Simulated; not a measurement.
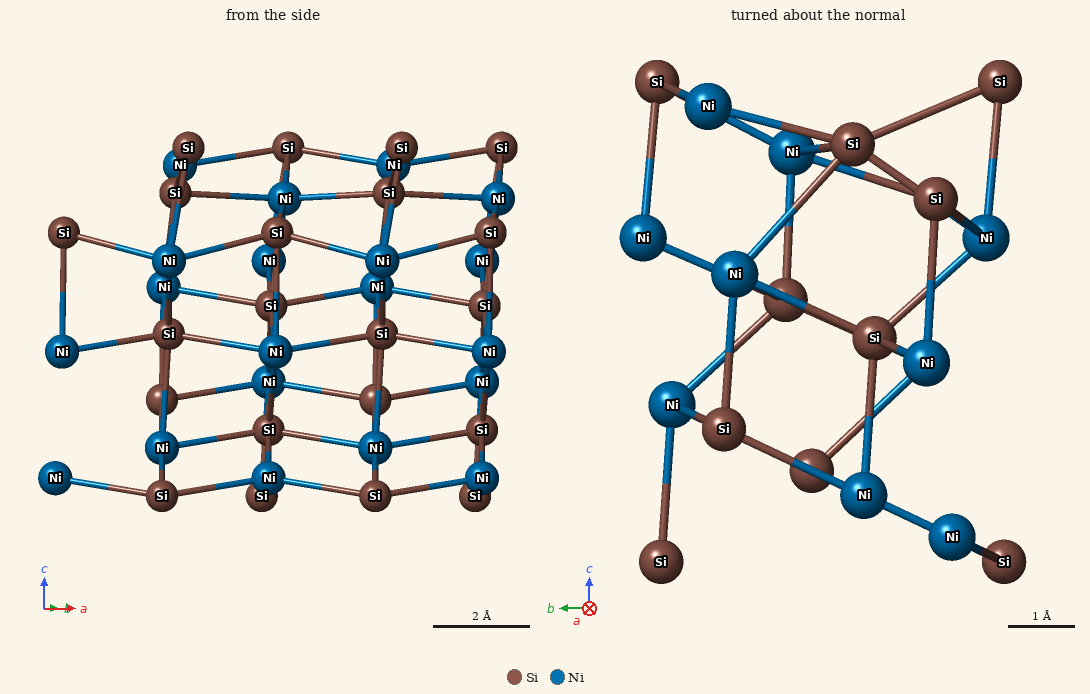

A ball-and-stick picture of a periodic slab, seen from the side and turned about the normal. The surface normal points up in side views; the vacuum is left out. 2×1 cells are drawn in the plane, with atoms at the edges repeated.

The cell holds 8 Si, 8 Ni. The slab was cut from bulk SiNi (Pmmn).

> Estimate the thickness.

About 7 Å from the lowest to the highest atom.

> Which lattice plane is parallel to the surface?

(1 1 1).

Level of theory and settings: DFT PBE, scalar-relativistic, plane waves, PAW, E_cut = 420 eV, a 7×6×1 sampling of the Brillouin zone, Gaussian smearing of 0.1 eV, no spin polarisation (a spin-restricted run, not always the ground state).

> How large is the work function at the top and at the bottom?

4.95 eV at the top and 4.98 eV at the bottom.

Origin of the cell: a structure based on an entry of the Crystallography Open Database, from which, or from its relaxed cell, a slab was cut. The atoms were relaxed in a fixed cell with the program, DFT PBE, scalar-relativistic, plane waves, PAW, but for eight held in place.

Some atoms or directions were held in place while the rest relaxed, and force components of up to 1.0 eV/Å remain.

Run time: a run of the PBE relaxation behind this (16 atoms in its input) took 7.5 min of wall time on 4 threads of Arm Neoverse V1, with a peak memory of 2.1 GiB. The command was `dft run input.yaml --threads 4 --pin off --max-ram 10240MiB --backend cpu --events-out ev --progress --plain --runs-dir out`. The host was shared, and the program was a development build.
